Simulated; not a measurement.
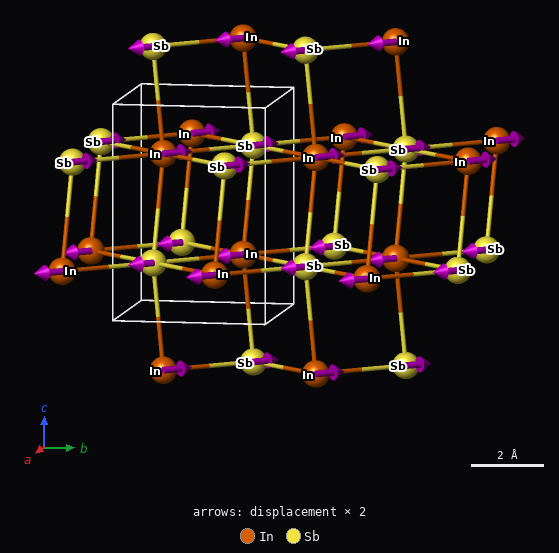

A relaxation of a crystal of InSb (set up in Cmcm). The starting structure is drawn; purple arrows show the displacements (the part carried along by the change of the cell is left out), magnified 2 times.

Style: ball-and-stick. Shown: the cell of the calculation, repeated 1 × 2 × 1 with one cell outlined, slightly off an axis.

Computed with an electronic-structure code, DFT PBEsol, scalar-relativistic, plane waves, PAW. (plane-wave cutoff 420 eV; k-point mesh 10 × 10 × 8; occupations gaussian; smearing width 0.1 eV; no spin polarisation; cell and atoms relaxed; force threshold 0.005 eV/Å; at most 80 steps)

### What did the optimiser do to the structure, and how much energy did it gain?

The largest moves relative to the cell, 0.49 Å, are those of In atoms. By element the largest moves are In 0.49 Å, Sb 0.43 Å. The volume changes by −7.6 %, with a = b 4.345 → 4.370 Å (+0.6 %), c 6.127 → 5.606 Å (−8.5 %), γ 90.3° → 93.1°. Some distances before and after: In–Sb 3.095 → 3.246 Å, In–Sb 3.063 → 3.006 Å, In–Sb 3.068 → 3.101 Å. Bond angles that change, for instance: Sb–In–Sb 167.0° → 131.1°, In–Sb–In 167.0° → 131.1°, Sb–In–Sb 96.5° → 114.5°. The space group stays Cmcm (No. 63). After 8 accepted moves (11 points after the start) the energy has fallen by 28.3 meV per atom. The largest force component goes from 0.02 to 0.0012 eV/Å. Pressure: −2.66 GPa at the start and −0.03 GPa at the end. The line search rejected the trial steps at points 6, 9 of the run, counted from 0. At 1 point the geometry stayed and the basis and grid were re-selected for the new cell (energy shift of 0.4 meV per atom at most each time).

Cost: the PBEsol cell relaxation behind this (4 atoms in its input) took 8.7 min of wall time on one thread of Arm Neoverse V1, with a peak memory of 0.7 GiB. Command: `dft run input.yaml --threads 1 --pin off --max-ram 2560MiB --backend cpu --events-out ev --progress --plain --runs-dir out`. The host was shared, so the time is rough. The program was a development build.
